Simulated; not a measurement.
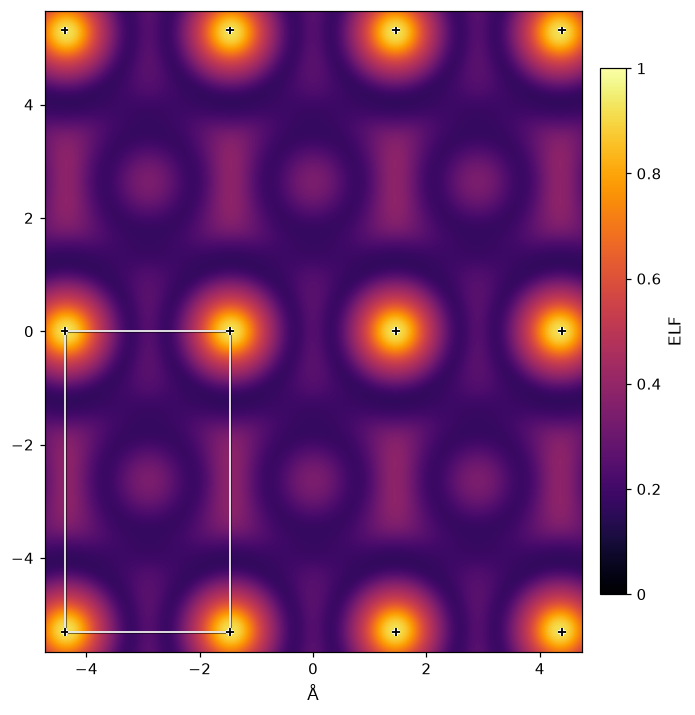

The electron localisation function on a plane through atoms (crosses mark nuclei in the plane).

The calculation used DFT, r2SCAN, PAW with the program's default frozen-core files, scalar-relativistic; relaxation of cell and atoms.

Candidates:
A. YTl, a = 3.78 Å, b = 3.78 Å, c = 3.78 Å, α = 90.00°, β = 90.00°, γ = 90.00°. Space group Pm-3m.
B. Cd, a = 2.92 Å, b = 2.92 Å, c = 5.31 Å, α = 90.00°, β = 90.00°, γ = 120.00°. Space group P6₃/mmc; computed pressure about 7 GPa in this cell.
C. SiC, a = 3.08 Å, b = 3.08 Å, c = 5.05 Å, α = 90.00°, β = 90.00°, γ = 120.00°. Space group P6₃mc.

> Which candidate gave the map?

Candidate B: Cd on the (010) plane of the conventional cell, which holds Cd. Cd–Cd (2.92 Å): the ELF is about 0.25 at the midpoint: no localised pair shows between them.

Cost: 3 timed runs behind this (r2SCAN relaxation; inputs of 2 to 4 atoms) needed 35 s to 2.5 min of wall time each, on one thread of Arm Neoverse V2. The hosts were shared with other jobs. The program was a development build.
